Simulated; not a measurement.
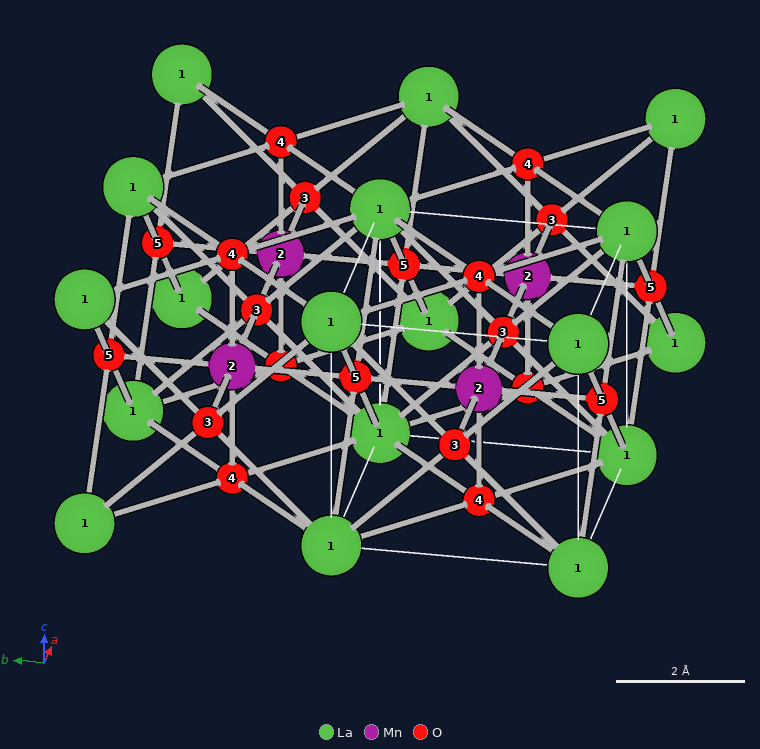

Figure 1. The starting structure (ball-and-stick view of the cell of the calculation, repeated 2 × 2 × 1, seen at an oblique angle; atoms are numbered from 1 in the order of the input).

Geometry relaxation of LaMnO$_{3}$ (part 1 of 2)

The run: geometry relaxation of LaMnO$_{3}$ (Pm-3m, 5 atoms in the cell). Method and program: DFT PBE+U, scalar-relativistic, plane waves, PAW, Ueff = 3.9 eV on Mn d, spin-polarised.

The structure derives from a Materials Project entry. Figures and captions count atoms from 1; the log counts them from 0 in places.

Input:
```yaml
crystal:
  lattice:
    - [3.94437, 0.0, 0.0]
    - [0.0, 3.94437, 0.0]
    - [0.0, 0.0, 3.94437]
  atoms:
    - { symbol: La, position: [0.0, 0.0, 0.0] }
    - { symbol: Mn, position: [0.5, 0.5, 0.5], spin: 3.84 }
    - { symbol: O, position: [0.0, 0.5, 0.5] }
    - { symbol: O, position: [0.5, 0.5, 0.0] }
    - { symbol: O, position: [0.5, 0.0, 0.5] }
basis:
  ecutwfc: 420
kpoints:
  mp_grid: { grid: [10, 10, 10] }
hamiltonian:
  xc: pbe
  hubbard: { sites: [{ species: Mn, l: d, u_eff: 3.9 }] }
scf:
  occupations: { method: gaussian, width: 0.1 }
output:
  forces: true
  stress: true
  eigenvalues: true
  populations: true
  write_density: true
  write_potential: true
  elf: true
  volumetric_format: npy
magnetization:
  spin_polarized: true
relax:
  adjacent_minimum: "off"
  f_tol: 0.005
  max_steps: 80
  cell: { stress_tol: 0.05 }
```

Machine: 2 threads of Intel Xeon @ 2.90GHz (Ice Lake), 64 GiB of memory available, shared host.

Launch command:
```bash
dft run input.yaml --threads 2 --pin off --max-ram 5120MiB --backend cpu --events-out ev --progress --plain --runs-dir out
```

What the program printed:
```
La: projections on atomic orbitals take those of the free atom [Kr 4d10] 4f0 5s2 5p6 5d1 6s2, of charge +0.00 (hamiltonian.pseudopotentials.projection_atoms); the dataset's partial waves leave at most 1.9e-5 of an orbital's norm unspanned inside its sphere
Mn: projections on atomic orbitals take those of the free atom [Ne] 3s2 3p6 3d5 4s2, of charge +0.00 (hamiltonian.pseudopotentials.projection_atoms); the dataset's partial waves leave at most 9.0e-7 of an orbital's norm unspanned inside its sphere
O: projections on atomic orbitals take those of the free atom [He] 2s2 2p4, of charge +0.00 (hamiltonian.pseudopotentials.projection_atoms); the dataset's partial waves leave at most 1.9e-8 of an orbital's norm unspanned inside its sphere
Engine: dft, x86_64-unknown-linux-gnu
Pseudopotentials: kind: paw
Pseudopotential: La, paw, valence charge 11, recommended cutoff 420 eV (normal), La.paw
Pseudopotential: Mn, paw, valence charge 15, recommended cutoff 420 eV (normal), Mn.paw
Pseudopotential: O, paw, valence charge 6, recommended cutoff 420 eV (normal), O.paw
Functional definition: PBE
  parameter kappa = 0.804
  parameter beta = 0.06672455060314922
  exchange = pbe_x(kappa = kappa, mu = beta*pi^2/3)
  correlation = pbe_c(beta = beta)
Crystal: 5 atoms, lattice volume = 61.367 Å³
Basis set: ecut = 420 eV, 1213 PW (Γ), exchange–correlation on 54×54×54 points (8 copies of the dense FFT grid, shifted against one another)
Bands: 29, of which v1, the nominal top of the filled ones, is band 22 counted from 1 (21 counted from 0)
Symmetry: 48 space group operations
Space group: Pm-3m (ITA 221), of the structure as read, at distance tolerance 3.9e-5 Å
Magnetic group: BNS 221.92 (UNI 1594), of the structure as read, at distance tolerance 3.9e-5 Å
k-points: 56 of 1000
Non-local potential: La, projectors of the file, l = 0: 3, l = 1: 2, l = 2: 2, l = 3: 3
Non-local potential: Mn, projectors of the file, l = 0: 3, l = 1: 2, l = 2: 3, l = 3: 1
Non-local potential: O, projectors of the file, l = 0: 2, l = 1: 2, l = 2: 1
PAW form: soft (Blöchl's): semilocal exchange-correlation on the pseudo side does not see the compensation charge
PAW one-centre angular grid: La, 590 points (default); XC on 64 Gauss nodes
PAW one-centre angular grid: Mn, 590 points (default); XC on 64 Gauss nodes
PAW one-centre angular grid: O, 110 points (default); XC on 64 Gauss nodes
Initial density: superposition of atomic densities (chi_scale 0.1, normalization cell, long waves kept (reshape's long-wave potential 0.00 eV rms))
Starting moments: Σ|m| = 3.84 μB on 1 of 5 sites
Initial wavefunctions: pseudopotential atomic-orbital guess
Functional: x = pbe(κ = 0.804, μ = 0.2195149727645171), c = pbe(β = 0.06672455060314922)
SCF iter   1: F=—  HF=-11855.296515 eV  |F-HF|=—  |Δ(HF+E_count)|=         —  Δρ=8.12e-2 (↑8.12e-2 ↓3.51e-2)  dr2=5.74e0  dr2_m=6.05e-1  M=4.000 μB ∫|m|=4.282 μB  β_m=1.00  ethr=3.10e-3  ⟨swp⟩=3.9  Hψ=10858  notcnv=0
preconditioner: auto → Kerker (q_TF=auto, 2.581 Å⁻¹)  [metal: Δε(μ)=0.001 eV  Ē_g=10.029 eV  σ=0.100 eV  W_gap=0.01  n_scr=18 (ndim 8)  ℏωp=27.6 eV  f_vac=0.000  D(μ)=1.30/eV (n_scr^D=6)]
spin=Collinear: Kerker preconditioning applied to the charge; magnetization (m = ρ↑ − ρ↓) channel mixes plain (no charge-response kernel on spin).
SCF iter   2: F=—  HF=-11854.485028 eV  |F-HF|=—  |Δ(HF+E_count)|=   8.11e-1  Δρ=2.14e-2 (↑2.14e-2 ↓1.27e-2)  dr2=4.61e-1  dr2_m=3.94e-2  M=4.000 μB ∫|m|=4.330 μB  β_m=1.00  ethr=3.10e-3  ⟨swp⟩=2.5  Hψ=7342  notcnv=0  defer=144
SCF iter   3: F=—  HF=-11854.580325 eV  |F-HF|=—  |Δ(HF+E_count)|=   9.53e-2  Δρ=1.03e-2 (↑1.03e-2 ↓8.93e-3)  dr2=1.55e-1  dr2_m=2.21e-3  M=4.000 μB ∫|m|=4.333 μB  β_m=1.00  ethr=1.05e-3  ⟨swp⟩=2.5  Hψ=4835  notcnv=0  defer=145
SCF iter   4: F=—  HF=-11854.702294 eV  |F-HF|=—  |Δ(HF+E_count)|=   1.22e-1  Δρ=3.43e-3 (↑3.43e-3 ↓2.73e-3)  dr2=1.34e-2  dr2_m=2.44e-4  M=4.000 μB ∫|m|=4.332 μB  β_m=0.30  ethr=3.53e-4  ⟨swp⟩=2.4  Hψ=6555  notcnv=0  defer=141
Mixer restart at iter 4: flushing history
spin-set hold released at iteration 4 (site moments contracting): the magnetisation degrees of freedom join the quasi-Newton model from the next iteration; the mixer history was flushed
SCF iter   5: F=—  HF=-11854.732993 eV  |F-HF|=—  |Δ(HF+E_count)|=   3.07e-2  Δρ=2.43e-3 (↑2.43e-3 ↓2.17e-3)  dr2=8.36e-3  dr2_m=1.19e-4  M=4.000 μB ∫|m|=4.330 μB  β_m=0.65  ethr=3.04e-5  ⟨swp⟩=1.3  Hψ=3392  notcnv=0  defer=139
SCF iter   6: F=—  HF=-11854.764962 eV  |F-HF|=—  |Δ(HF+E_count)|=   3.20e-2  Δρ=9.83e-4 (↑9.83e-4 ↓6.36e-4)  dr2=7.84e-4  dr2_m=6.18e-5  M=4.000 μB ∫|m|=4.324 μB  β_m=0.64  ethr=1.90e-5  ⟨swp⟩=2.0  Hψ=6328  notcnv=0  defer=141
SCF iter   7: F=—  HF=-11854.765106 eV  |F-HF|=—  |Δ(HF+E_count)|=   1.44e-4  Δρ=2.81e-4 (↑2.81e-4 ↓2.70e-4)  dr2=1.38e-4  dr2_m=5.34e-6  M=4.000 μB ∫|m|=4.323 μB  β_m=0.76  ethr=1.78e-6  ⟨swp⟩=2.1  Hψ=4775  notcnv=0  defer=141
SCF iter   8: F=—  HF=-11854.765272 eV  |F-HF|=—  |Δ(HF+E_count)|=   1.66e-4  Δρ=1.61e-4 (↑1.61e-4 ↓1.27e-4)  dr2=4.05e-5  dr2_m=9.00e-7  M=4.000 μB ∫|m|=4.322 μB  β_m=0.88  ethr=3.14e-7  ⟨swp⟩=2.2  Hψ=4666  notcnv=0  defer=141
SCF iter   9: F=—  HF=-11854.765306 eV  |F-HF|=—  |Δ(HF+E_count)|=   3.41e-5  Δρ=9.91e-5 (↑9.91e-5 ↓4.77e-5)  dr2=6.76e-6  dr2_m=5.64e-7  M=4.000 μB ∫|m|=4.322 μB  β_m=0.85  ethr=9.20e-8  ⟨swp⟩=2.0  Hψ=5544  notcnv=0  defer=141
SCF iter  10: F=—  HF=-11854.765308 eV  |F-HF|=—  |Δ(HF+E_count)|=   1.20e-6  Δρ=3.17e-5 (↑3.17e-5 ↓2.17e-5)  dr2=1.53e-6  dr2_m=2.27e-8  M=4.000 μB ∫|m|=4.322 μB  β_m=0.92  ethr=1.54e-8  ⟨swp⟩=2.0  Hψ=5351  notcnv=0  defer=141
iter 11 did not close the SCF: its close was put off until two iterations running show no level that it waits for move by more than its bar (scf_convergence_deferred on its scf_iter line)
SCF iter  11: F=-11854.765308 eV  HF=-11854.765308 eV  |F-HF|=7.65e-9  |Δ(HF+E_count)|=   3.23e-7  Δρ=4.55e-6 (↑4.55e-6 ↓3.76e-6)  dr2=5.70e-8  dr2_m=9.84e-10  M=4.000 μB ∫|m|=4.322 μB  β_m=0.96  ethr=2.27e-10  ⟨swp⟩=11.7  Hψ=23790  notcnv=0
iter 12 did not close the SCF: its close was put off until two iterations running show no level that it waits for move by more than its bar (scf_convergence_deferred on its scf_iter line)
SCF iter  12: F=-11854.765308 eV  HF=-11854.765308 eV  |F-HF|=1.54e-8  |Δ(HF+E_count)|=   1.02e-8  Δρ=3.78e-6 (↑3.78e-6 ↓1.68e-6)  dr2=2.02e-8  dr2_m=9.93e-10  M=4.000 μB ∫|m|=4.322 μB  β_m=0.98  ethr=1.29e-10  ⟨swp⟩=5.0  Hψ=17381  notcnv=0
SCF iter  13: F=-11854.765308 eV  HF=-11854.765308 eV  |F-HF|=2.91e-11  |Δ(HF+E_count)|=   3.39e-9  Δρ=2.18e-7 (↑2.18e-7 ↓1.99e-7)  dr2=1.03e-10  dr2_m=6.58e-12  M=4.000 μB ∫|m|=4.322 μB  ethr=4.60e-11  ⟨swp⟩=5.2  Hψ=16934  notcnv=0
SCF 1 converged in 13 iterations: F = -11854.765308 eV  dr2 = 1.03e-10
  greatest PAW one-centre occupation: 1.002 electrons in one spin orbital (limit 2), on the Mn atom at site 1 (counted from 0), in its partial waves of l = 1
relax step   1: F+E_penalty+E_count = -11854.76530785 eV  Δ(F+E_penalty+E_count) = +0.000e0 eV  max|allowed force component| = 2.501e-29 eV/Å  Δτ_max = 0.0000 Å  P = -0.080 GPa  Ω = 61.367 Å³  (13 SCF iters, dr2 threshold 1.00e-7 eV, accepted)
Crystal: 5 atoms, lattice volume = 61.340 Å³
Initial density: handed on by an earlier stage of this run
Starting moments: Σ|m| = 3.84 μB on 1 of 5 sites; this step starts from the density that it was given
Initial wavefunctions: those handed on with the density
iter 1 solved again at ethr=1.47e-9 eV; its pass at ethr=3.10e-3 eV (dr2=6.48e-7 eV) is discarded
SCF iter   1: F=—  HF=-11854.765416 eV  |F-HF|=—  |Δ(HF+E_count)|=         —  Δρ=2.39e-5 (↑2.39e-5 ↓1.62e-5)  dr2=4.97e-7  dr2_m=6.65e-8  M=4.000 μB ∫|m|=4.321 μB  β_m=0.30  ethr=1.47e-9  ⟨swp⟩=2.1  Hψ=18780  notcnv=0
preconditioner: auto → Kerker (q_TF=auto, 2.581 Å⁻¹)  [metal: Δε(μ)=0.038 eV  Ē_g=10.891 eV  σ=0.100 eV  W_gap=0.21  n_scr=18 (ndim 8)  ℏωp=27.6 eV  f_vac=0.000  D(μ)=0.91/eV (n_scr^D=6)]
spin=Collinear: Kerker preconditioning applied to the charge; magnetization (m = ρ↑ − ρ↓) channel mixes plain (no charge-response kernel on spin).
SCF iter   2: F=—  HF=-11854.765416 eV  |F-HF|=—  |Δ(HF+E_count)|=   3.48e-8  Δρ=1.52e-5 (↑1.52e-5 ↓1.09e-5)  dr2=1.53e-7  dr2_m=4.81e-8  M=4.000 μB ∫|m|=4.321 μB  β_m=0.53  ethr=1.13e-9  ⟨swp⟩=2.2  Hψ=4728  notcnv=0
SCF iter   3: F=—  HF=-11854.765416 eV  |F-HF|=—  |Δ(HF+E_count)|=   4.93e-8  Δρ=7.32e-6 (↑7.32e-6 ↓4.52e-6)  dr2=2.01e-8  dr2_m=1.38e-8  M=4.000 μB ∫|m|=4.321 μB  β_m=0.75  ethr=3.47e-10  ⟨swp⟩=2.0  Hψ=4847  notcnv=0
SCF iter   4: F=-11854.765416 eV  HF=-11854.765416 eV  |F-HF|=8.27e-9  |Δ(HF+E_count)|=   1.81e-8  Δρ=2.71e-6 (↑2.71e-6 ↓2.00e-6)  dr2=8.46e-9  dr2_m=4.39e-10  M=4.000 μB ∫|m|=4.321 μB  ethr=3.63e-11  ⟨swp⟩=7.5  Hψ=17817  notcnv=0
SCF 2 converged in 4 iterations: F = -11854.765416 eV  dr2 = 8.46e-9
relax step   2: F+E_penalty+E_count = -11854.76541598 eV  Δ(F+E_penalty+E_count) = -1.081e-4 eV  max|allowed force component| = 2.327e-28 eV/Å  Δτ_max = 0.0000 Å  P = -0.006 GPa  Ω = 61.340 Å³  energy of the carried Pulay correction = +1.010e-4 eV  (4 SCF iters, dr2 threshold 1.60e-8 eV, accepted)
Initial wavefunctions: pseudopotential atomic-orbital guess (no wavefunctions were taken with the density)
iter 1 solved again at ethr=1.25e-7 eV; its pass at ethr=3.10e-3 eV (dr2=5.49e-5 eV) is discarded
SCF iter   1: F=—  HF=-11854.765351 eV  |F-HF|=—  |Δ(HF+E_count)|=         —  Δρ=3.18e-6 (↑3.18e-6 ↓2.97e-6)  dr2=1.22e-8  dr2_m=4.40e-10  M=4.000 μB ∫|m|=4.321 μB  β_m=0.30  ethr=1.25e-7  ⟨swp⟩=3.2  Hψ=21098  notcnv=0
eigensolver tolerance schedule: the retry pair's looser diagonalisation over-reported the residual by 4493.24 of it (diagonalisation noise at 0.22 of the residual, at the tolerance the schedule requests for it); recorded, not acted on — ethr = c·dr2/N_el stays at c = 1.0e-1
spin=Collinear: Kerker preconditioning applied to the charge; magnetization (m = ρ↑ − ρ↓) channel mixes plain (no charge-response kernel on spin).
SCF iter   2: F=—  HF=-11854.765352 eV  |F-HF|=—  |Δ(HF+E_count)|=   1.22e-6  Δρ=1.23e-6 (↑1.13e-6 ↓1.23e-6)  dr2=1.15e-9  dr2_m=9.95e-11  M=4.000 μB ∫|m|=4.321 μB  β_m=0.34  ethr=2.77e-11  ⟨swp⟩=2.9  Hψ=6292  notcnv=0
SCF iter   3: F=—  HF=-11854.765352 eV  |F-HF|=—  |Δ(HF+E_count)|=  4.86e-10  Δρ=7.63e-7 (↑7.26e-7 ↓7.63e-7)  dr2=5.15e-10  dr2_m=5.23e-11  M=4.000 μB ∫|m|=4.321 μB  β_m=0.63  ethr=2.62e-12  ⟨swp⟩=2.3  Hψ=4839  notcnv=0
SCF iter   4: F=—  HF=-11854.765352 eV  |F-HF|=—  |Δ(HF+E_count)|=  5.15e-10  Δρ=2.44e-7 (↑2.44e-7 ↓1.66e-7)  dr2=1.10e-10  dr2_m=3.24e-12  M=4.000 μB ∫|m|=4.321 μB  β_m=0.66  ethr=1.17e-12  ⟨swp⟩=2.8  Hψ=5388  notcnv=0
SCF iter   5: F=-11854.765352 eV  HF=-11854.765352 eV  |F-HF|=3.64e-12  |Δ(HF+E_count)|=  2.73e-11  Δρ=7.53e-8 (↑7.53e-8 ↓7.34e-8)  dr2=1.24e-11  dr2_m=6.83e-14  M=4.000 μB ∫|m|=4.321 μB  ethr=1.00e-12  ⟨swp⟩=5.6  Hψ=13682  notcnv=0
SCF 3 converged in 5 iterations: F = -11854.765352 eV  dr2 = 1.24e-11
relax step   3: F+E_penalty+E_count = -11854.76535209 eV  Δ(F+E_penalty+E_count) = +6.388e-5 eV  max|allowed force component| = 8.835e-29 eV/Å  Δτ_max = 0.0000 Å  P = -0.009 GPa  Ω = 61.340 Å³  stress off target by 8.92e-3 GPa  SCF on the basis re-selected at this cell (its energy is not comparable with the rows above)  (5 SCF iters)
```

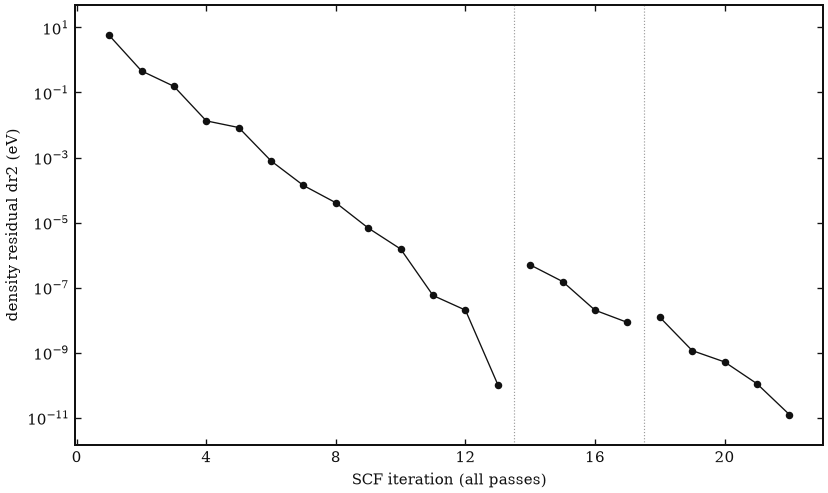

Figure 2. Convergence of the self-consistent field: density residual dr2 against the SCF iteration. The dotted lines part the SCF passes of the relaxation: geometry steps, rejected trials and re-solves on a re-selected basis. The passes take 13, 4 and 5 iterations.

The PBE+U cell relaxation behind this (5 atoms in its input) took 23 s of wall time on 2 threads of Intel Xeon Platinum 8375C (Ice Lake). The machine was shared with other jobs. The program was a development build.
